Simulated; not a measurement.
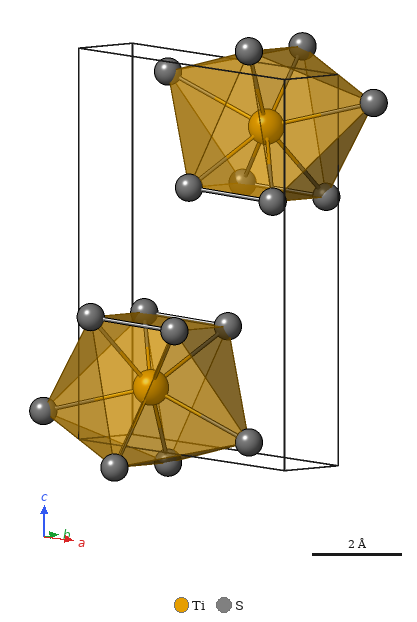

The structure (polyhedral view of the cell of the calculation, seen at an oblique angle; polyhedra are completed across the faces of the cell).

## Run report: TiS3, single-point calculation

The run: single-point calculation of TiS3 (P2₁/m, 8 atoms in the cell). Method and program: DFT, PBEsol, plane waves, PAW.

The structure derives from an entry of the Crystallography Open Database. The run did not end well. The geometry comes from this level: r2scan-rvv10. It belongs to a series of runs on one base structure; here: drawn settings.

**The input**
```yaml
crystal:
  lattice:
    - [4.9964462496, 0.0, 0.008175289]
    - [0.0, 3.4030846358, 0.0]
    - [-1.1565838933, 0.0, 8.7403398519]
  atoms:
    - { symbol: Ti, position: [0.2845265679, 0.25, 0.1523847514] }
    - { symbol: Ti, position: [0.7154734321, 0.75, 0.8476152486] }
    - { symbol: S, position: [0.4706615235, 0.25, 0.6779756664] }
    - { symbol: S, position: [0.5293384765, 0.75, 0.3220243336] }
    - { symbol: S, position: [0.7618575027, 0.25, 0.0500769761] }
    - { symbol: S, position: [0.2381424973, 0.75, 0.9499230239] }
    - { symbol: S, position: [0.8772581456, 0.25, 0.6746777104] }
    - { symbol: S, position: [0.1227418544, 0.75, 0.3253222896] }
kpoints:
  mp_grid: { grid: [4, 4, 2] }
hamiltonian:
  xc: pbesol
scf:
  occupations: { method: fixed }
output:
  optics:
    e_range: [0, 30]
    de: 0.05
    sigma: 0.05
    scissors: 1.0
    scheme: fermi_dirac
    bands: { spectra_wanted_up_to: 30 }
```

Hardware: 4 threads of Arm Neoverse V1, 24 GiB of memory available, shared host.

Run as:
```bash
dft run input.yaml --threads 4 --pin off --max-ram 5529MiB --backend cpu --events-out ev --progress --plain --runs-dir out
```

**Output**
```
Engine: dft, aarch64-unknown-linux-gnu
Pseudopotentials: kind: paw
Pseudopotential: Ti, paw, valence charge 12, recommended cutoff 420 eV (normal), Ti.paw
Pseudopotential: S, paw, valence charge 6, recommended cutoff 420 eV (normal), S.paw
Functional definition: PBEsol
  exchange = pbesol_x
  correlation = pbesol_c
Crystal: 8 atoms, lattice volume = 148.647 Å³
Basis set: ecut = 420 eV, 2897 PW (Γ)
Bands: 38, of which v1, the nominal top of the filled ones, is band 30 counted from 1 (29 counted from 0)
Symmetry: 4 space group operations
Space group: P21/m (ITA 11), of the structure as read, at distance tolerance 5.3e-5 Å
k-points: 18 of 32
Non-local potential: Ti, projectors of the file, l = 0: 3, l = 1: 2, l = 2: 3, l = 3: 1
Non-local potential: S, projectors of the file, l = 0: 2, l = 1: 2, l = 2: 2
PAW form: soft (Blöchl's): semilocal exchange-correlation on the pseudo side does not see the compensation charge
PAW frozen core: Ti, regenerated for the run's functional, and the local potential with it (the file was generated under x = pbe(κ = 0.804, μ = 0.2195149727645171), c = pbe(β = 0.06672455060314922))
PAW frozen core: S, regenerated for the run's functional, and the local potential with it (the file was generated under x = pbe(κ = 0.804, μ = 0.2195149727645171), c = pbe(β = 0.06672455060314922))
PAW one-centre angular grid: Ti, 590 points (default); XC on 64 Gauss nodes
PAW one-centre angular grid: S, 110 points (default); XC on 64 Gauss nodes
Initial density: superposition of atomic densities (neutral atoms: chi_scale 0, normalization atom), corrected by the library's trained network
Initial wavefunctions: pseudopotential atomic-orbital guess
Functional: x = pbesol(κ = 0.804, μ = 0.12345679012345678), c = pbesol(β = 0.046)
SCF iter   1: F=—  HF=-10265.604491 eV  |F-HF|=—  |Δ(HF+E_count)|=         —  Δρ=7.15e-3  dr2=2.36e-1  ethr=1.77e-3  ⟨swp⟩=4.9  Hψ=2512  notcnv=0  defer=101
preconditioner: auto → Resta (q_TF=auto, 2.345 Å⁻¹)  ε∞=7.7  [insulator: Δε(μ)=0.223 eV  Ē_g=7.785 eV  n_scr=34 (ndim 8)  ℏωp=20.2 eV  f_vac=0.006  ε∞_Penn≈7.7]
SCF iter   2: F=—  HF=-10265.582248 eV  |F-HF|=—  |Δ(HF+E_count)|=   2.22e-2  Δρ=4.94e-3  dr2=4.25e-2  ethr=3.94e-4  ⟨swp⟩=2.0  Hψ=872  notcnv=0  defer=102
SCF iter   3: F=—  HF=-10265.579289 eV  |F-HF|=—  |Δ(HF+E_count)|=   2.96e-3  Δρ=3.06e-3  dr2=2.70e-2  ethr=7.09e-5  ⟨swp⟩=3.1  Hψ=1027  notcnv=0  defer=102
SCF iter   4: F=—  HF=-10265.576855 eV  |F-HF|=—  |Δ(HF+E_count)|=   2.43e-3  Δρ=9.75e-4  dr2=1.36e-3  ethr=4.50e-5  ⟨swp⟩=2.0  Hψ=826  notcnv=0  defer=108
SCF iter   5: F=—  HF=-10265.576754 eV  |F-HF|=—  |Δ(HF+E_count)|=   1.01e-4  Δρ=1.90e-4  dr2=5.53e-5  ethr=2.26e-6  ⟨swp⟩=2.0  Hψ=1026  notcnv=0  defer=108
SCF iter   6: F=—  HF=-10265.576762 eV  |F-HF|=—  |Δ(HF+E_count)|=   8.32e-6  Δρ=5.41e-5  dr2=4.31e-6  ethr=9.22e-8  ⟨swp⟩=2.1  Hψ=971  notcnv=0  defer=55
SCF iter   7: F=—  HF=-10265.576762 eV  |F-HF|=—  |Δ(HF+E_count)|=   3.27e-7  Δρ=1.23e-5  dr2=3.82e-7  ethr=7.18e-9  ⟨swp⟩=2.6  Hψ=1139  notcnv=0  defer=54
SCF iter   8: F=—  HF=-10265.576762 eV  |F-HF|=—  |Δ(HF+E_count)|=   8.58e-8  Δρ=2.93e-6  dr2=2.17e-8  ethr=6.36e-10  ⟨swp⟩=2.2  Hψ=891  notcnv=0  defer=54
SCF iter   9: F=—  HF=-10265.576762 eV  |F-HF|=—  |Δ(HF+E_count)|=   9.04e-9  Δρ=1.27e-6  dr2=4.83e-9  ethr=3.62e-11  ⟨swp⟩=2.0  Hψ=1028  notcnv=0  defer=54
SCF iter  10: F=—  HF=-10265.576762 eV  |F-HF|=—  |Δ(HF+E_count)|=  1.56e-10  Δρ=3.62e-7  dr2=3.04e-10  ethr=8.05e-12  ⟨swp⟩=2.4  Hψ=944  notcnv=0  defer=54
SCF iter  11: F=—  HF=-10265.576762 eV  |F-HF|=—  |Δ(HF+E_count)|=  4.00e-11  Δρ=1.07e-7  dr2=2.34e-11  ethr=1.00e-12  ⟨swp⟩=2.8  Hψ=1068  notcnv=0  defer=54
SCF iter  12: F=-10265.576762 eV  HF=-10265.576762 eV  |F-HF|=1.82e-12  |Δ(HF+E_count)|=  1.82e-12  Δρ=4.09e-8  dr2=5.51e-12  ethr=1.00e-12  ⟨swp⟩=8.4  Hψ=2353  notcnv=0
SCF 1 converged in 12 iterations: F = -10265.576762 eV  dr2 = 5.51e-12
  greatest PAW one-centre occupation: 0.999 electrons in one spin orbital (limit 2), on the Ti atom at site 1 (counted from 0), in its partial waves of l = 0
```

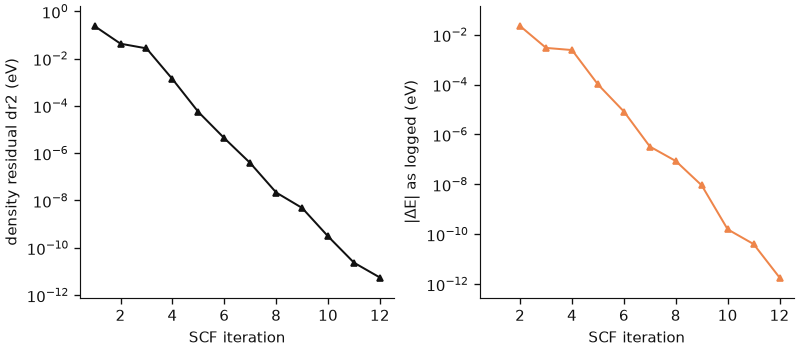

Convergence of the self-consistent field: density residual dr2 and size of the energy change against the SCF iteration. The run ended after 12 iterations.

```
NSCF: frozen V_eff on 18 k-points
Optics k sum: 0 of 18 k-points
Optics k sum: 1 of 18 k-points
Optics k sum: 2 of 18 k-points
Optics k sum: 3 of 18 k-points
Optics k sum: 4 of 18 k-points
Optics k sum: 5 of 18 k-points
Optics k sum: 6 of 18 k-points
Optics k sum: 7 of 18 k-points
Optics k sum: 8 of 18 k-points
Optics k sum: 9 of 18 k-points
Optics k sum: 10 of 18 k-points
Optics k sum: 11 of 18 k-points
Optics k sum: 12 of 18 k-points
Optics k sum: 13 of 18 k-points
Optics k sum: 14 of 18 k-points
Optics k sum: 15 of 18 k-points
Optics k sum: 16 of 18 k-points
Optics k sum: 17 of 18 k-points
Optics k sum: 18 of 18 k-points
Optics k sum: 0 of 18 k-points
Optics k sum: 1 of 18 k-points
Optics k sum: 2 of 18 k-points
Optics k sum: 3 of 18 k-points
Optics k sum: 4 of 18 k-points
Optics k sum: 5 of 18 k-points
Optics k sum: 6 of 18 k-points
Optics k sum: 7 of 18 k-points
Optics k sum: 8 of 18 k-points
Optics k sum: 9 of 18 k-points
Optics k sum: 10 of 18 k-points
Optics k sum: 11 of 18 k-points
Optics k sum: 12 of 18 k-points
Optics k sum: 13 of 18 k-points
Optics k sum: 14 of 18 k-points
Optics k sum: 15 of 18 k-points
Optics k sum: 16 of 18 k-points
Optics k sum: 17 of 18 k-points
Optics k sum: 18 of 18 k-points
Optics k sum: 0 of 18 k-points
```

**What the run reported**

| quantity | value |
| --- | --- |
| outcome | stopped at the time limit |
| space group (tolerance 0.01 Å) | P2₁/m (11) |
| wall time | 2.1 min (CPU time 8.1 min) |
| peak memory | 1.7 GiB |

**Diagnosis**

Settings chosen away from the usual ones: drawn settings. The run was cut off by its time limit, so the output is incomplete.
